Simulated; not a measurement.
# NaF: 5 runs along one coordinate

System: NaF (I4/mmm, 2 atoms in the cell).
Method: DFT PBE, scalar-relativistic, plane waves, PAW, no spin polarisation.

The 5 runs differ only in the geometry, by a strain of the cell at fixed fractional positions. Against run 3, the strain is εxx = η and εyy = η. The structure derives from an entry of the Crystallography Open Database.

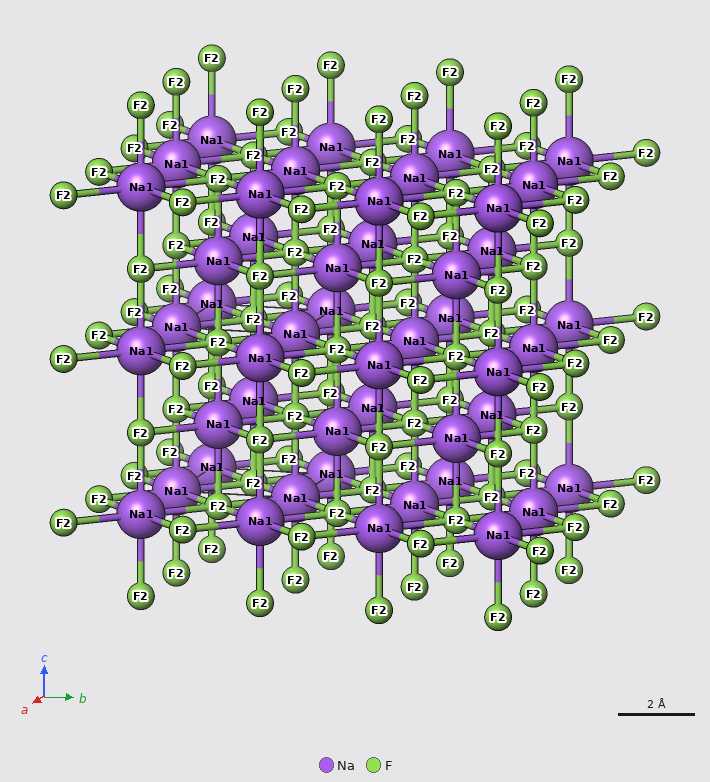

Figure 1. The structure of run 3 (ball-and-stick view of the cell 2 times as large as that of the calculation, set on its symmetry axes, repeated 2 × 3 × 2, seen slightly off an axis; bonded neighbours outside the cell are drawn too; atoms are numbered from 1 in the order of the input). An atom can appear more than once, as a periodic image.

**Input of run 3**
```yaml
crystal:
  lattice:
    - [0.0, 2.3233, 2.207135]
    - [2.3233, 0.0, 2.207135]
    - [2.3233, 2.3233, 0.0]
  atoms:
    - { symbol: Na, position: [0.0, 0.0, 0.0] }
    - { symbol: F, position: [0.5, 0.5, 0.5] }
basis:
  ecutwfc: 420
kpoints:
  mp_grid: { grid: [8, 8, 8] }
hamiltonian:
  xc: pbe
scf:
  occupations: { method: gaussian, width: 0.05 }
output:
  forces: true
  stress: true
  eigenvalues: true
```

Command:
```bash
dft run input.yaml --threads 1 --pin off --max-ram 2560MiB --backend cpu --events-out ev --progress --plain --runs-dir out
```

Run 2 differs from it as follows:
```diff
-    - [0.0, 2.3233, 2.207135]
-    - [2.3233, 0.0, 2.207135]
-    - [2.3233, 2.3233, 0.0]
+    - [0.0, 2.2652175, 2.207135]
+    - [2.2652175, 0.0, 2.207135]
+    - [2.2652175, 2.2652175, 0.0]
```

**Results, with one run withheld**

```csv
run,strain parameter η (%),"free energy per atom, from the lowest run given (meV)",pressure (GPa),gap on the mesh (eV)
1,−5.0000,59.76,13.01,7.18
2,−2.5000,?,?,?
3,0.0000,5.58,5.10,6.55
4,2.5000,0.00,2.55,6.27
5,5.0000,4.06,0.65,6.01
```

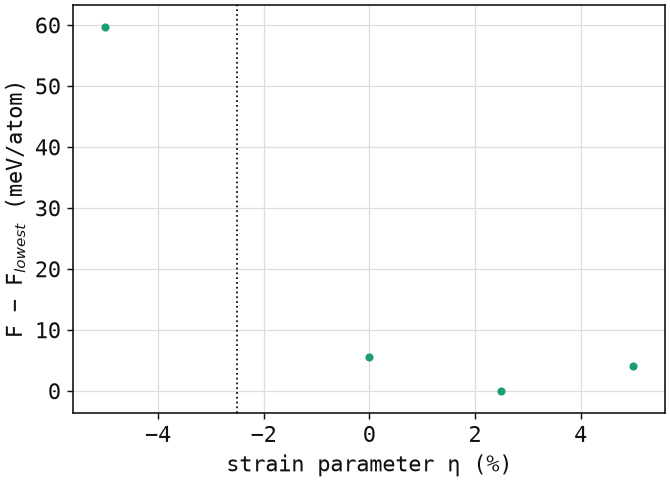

Figure 2. Free energy per atom of the runs given; the dotted line marks run 2.

Estimate the energy of run 2 from the others.

A quadratic polynomial in the coordinate, fitted to the 4 runs given, misses them by at most 1.03 meV per atom. With x = η − 0.6250, it reads F = 3.3013 − 4.2343 x + 1.0276 x² (meV per atom). At run 2 it gives 26.57 meV per atom, and the run itself gives 24.09. The fit has its minimum at η = 2.6853 %. The gap on the mesh goes, without turning, from 7.18 eV in run 1 to 6.01 eV in run 5; run 2 has 6.85 eV. These are gaps of this functional on this mesh, which can miss the band edges; they aren't the measured gap.

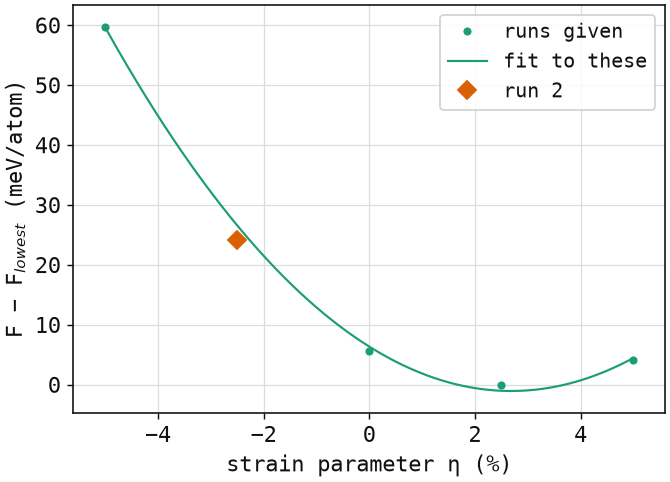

Figure 3. The fit and the withheld run.

**Output, shortened to warnings, some set-up lines, iterations and results (run 2)**
```
Basis set: ecut = 420 eV, 443 PW (Γ), exchange–correlation on 48×48×48 points (8 copies of the dense FFT grid, shifted against one another)
Symmetry: 16 space group operations
k-points: 59 of 512
Initial density: superposition of atomic densities (neutral atoms: chi_scale 0, normalization atom), corrected by the library's trained network
[...]
SCF iter   1: F=—  HF=-2297.350414 eV  |F-HF|=—  |Δ(HF+E_count)|=         —  Δρ=6.78e-4  dr2=4.74e-5  ethr=1.77e-3  ⟨swp⟩=5.3  Hψ=3963  notcnv=0
SCF iter   2: F=—  HF=-2297.350058 eV  |F-HF|=—  |Δ(HF+E_count)|=   3.56e-4  Δρ=9.37e-4  dr2=1.12e-4  ethr=2.96e-7  ⟨swp⟩=2.8  Hψ=1765  notcnv=0
SCF iter   3: F=—  HF=-2297.350042 eV  |F-HF|=—  |Δ(HF+E_count)|=   1.63e-5  Δρ=3.29e-4  dr2=1.16e-5  ethr=2.96e-7  ⟨swp⟩=2.0  Hψ=892  notcnv=0
SCF iter   4: F=—  HF=-2297.350059 eV  |F-HF|=—  |Δ(HF+E_count)|=   1.71e-5  Δρ=7.05e-5  dr2=5.17e-7  ethr=7.26e-8  ⟨swp⟩=2.4  Hψ=1009  notcnv=0
SCF iter   5: F=—  HF=-2297.350061 eV  |F-HF|=—  |Δ(HF+E_count)|=   1.68e-6  Δρ=3.52e-5  dr2=1.84e-7  ethr=3.23e-9  ⟨swp⟩=2.0  Hψ=1121  notcnv=0
SCF iter   6: F=-2297.350061 eV  HF=-2297.350061 eV  |F-HF|=3.69e-8  |Δ(HF+E_count)|=   4.19e-8  Δρ=1.66e-5  dr2=4.15e-8  ethr=6.25e-10  ⟨swp⟩=3.1  Hψ=1862  notcnv=0
SCF 1 converged in 6 iterations: F = -2297.350061 eV  dr2 = 4.15e-8
SCF converged after 6 iterations
Free energy (F): -2297.350061 eV
Harris-Foulkes:  -2297.350061 eV  (|F-HF|=3.69e-8)
Internal energy: -2297.350061 eV  (E = F + TS)
E sigma→0 (E₀):  -2297.350061 eV
Fermi energy:    5.193431 eV
--- Per-component energies (eV) ---
  E_band       = -220.279369
  E_kinetic    = 330.448287
  E_local      = -1635.064057  (includes V_loc(G=0)·N_el)
  E_nonlocal   = 189.024505
  E_hartree    = 577.851217
  E_xc         = -120.527230
  E_vxc        = -154.645421  (∫ρ·V_xc dr)
  E_paw        = -463.781314  (= ΣΔE_a)
  E_vpaw       = -105.740723  (= ΣTr[D̂ρ^β])
  E_aug_tail   = 0.002011  (compensation charges beyond the density's cutoff)
  E_ewald      = -1175.303480
  E_smearing   = -0.000000  (= −TS)
  E_closure    = 0.000000  (closes the sum)
  Σ components = -2297.350061   (vs F -2297.350061, Δ=0.00e0)
--- Forces (eV/Å), atoms counted from 1 ---
  atom   1  Na    -0.00000000    -0.00000000     0.00000000
  atom   2  F      0.00000000    -0.00000000    -0.00000000
  max |Σ_I F_I| component: 2.48e-29 eV/Å
--- Stress (GPa, compression-positive) ---
        7.247565       0.000000       0.000000
        0.000000       7.247565       0.000000
        0.000000      -0.000000      10.981667
  P = ⅓ Tr σ = 8.4923 GPa (84.923 kbar)
```

Cost: 5 timed runs behind this (PBE single point; inputs of 2 atoms) took 0.9 to 1.4 s of wall time each (median 1.2 s), on one thread of Arm Neoverse V1. The hosts were shared with other jobs. The program was a development build.
